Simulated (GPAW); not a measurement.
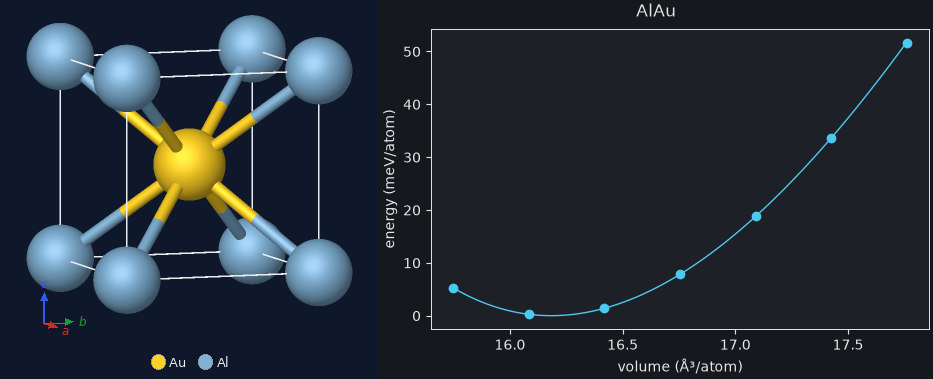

Plotted: energy against volume for AlAu, space group Pm-3m (No. 221). The conventional cell is drawn beside the plot.

The given structure:
```cif
data_structure
_symmetry_space_group_name_H-M 'P 1'
_symmetry_Int_Tables_number 1
_cell_length_a 3.2239
_cell_length_b 3.2239
_cell_length_c 3.2239
_cell_angle_alpha 90.000
_cell_angle_beta 90.000
_cell_angle_gamma 90.000
_cell_volume 33.51
loop_
_atom_site_label
_atom_site_type_symbol
_atom_site_fract_x
_atom_site_fract_y
_atom_site_fract_z
_atom_site_occupancy
Au1 Au 0.50000 0.50000 0.50000 1
Al1 Al 0.00000 0.00000 0.00000 1
```

Method: PAW DFT in plane waves, on a grid or in atomic orbitals, no spin polarisation; energies at scaled volumes of the given cell, shape and fractions fixed, counted from the fit's minimum, third-order Birch-Murnaghan fit (GPAW 26.7.0). Level: r2SCAN.

k mesh 8×8×8; occupations Fermi–Dirac; smearing width 0.05 eV; potentials GPAW PAW data sets (gpaw data 1.2.1); wave cutoff 600 eV; program settings basis pw.

This calculation gives: equilibrium volume 16.18 Å³/atom and bulk modulus 135 GPa.

Now Au is replaced by Cu on all its sites, which gives AlCu in the same structure. The second calculation uses k mesh 9×9×9. Predict the effect.

The equilibrium volume falls from 16.18 to 13.02 Å³/atom (−20 %) and the bulk modulus hardly changes (135 and 133 GPa).

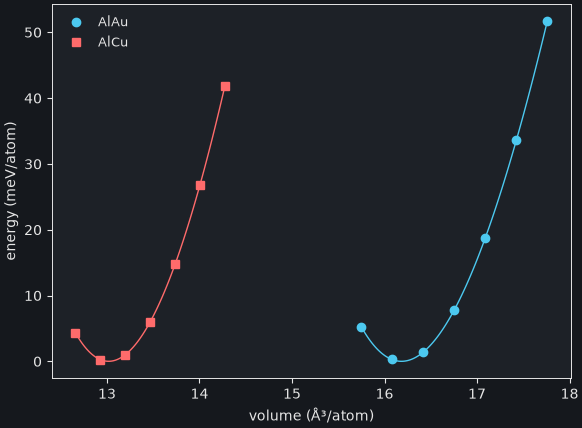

The two results together.

For AlAu, limits of the calculation: the fit and the printed pressures may not fully agree, or the minimum may lie near the end of the range; spin-orbit coupling left out, heavy elements.

For AlCu, limits of the calculation: the fit and the printed pressures may not fully agree, or the minimum may lie near the end of the range.

V0 and the bulk modulus come from third-order Birch–Murnaghan fits.

Of two timed runs behind this (r2SCAN equation of state; inputs of 2 atoms), the shorter needed 3 min of wall time and the longer 3.9 min, on one thread of Arm Neoverse V2. The hosts were shared with other jobs.
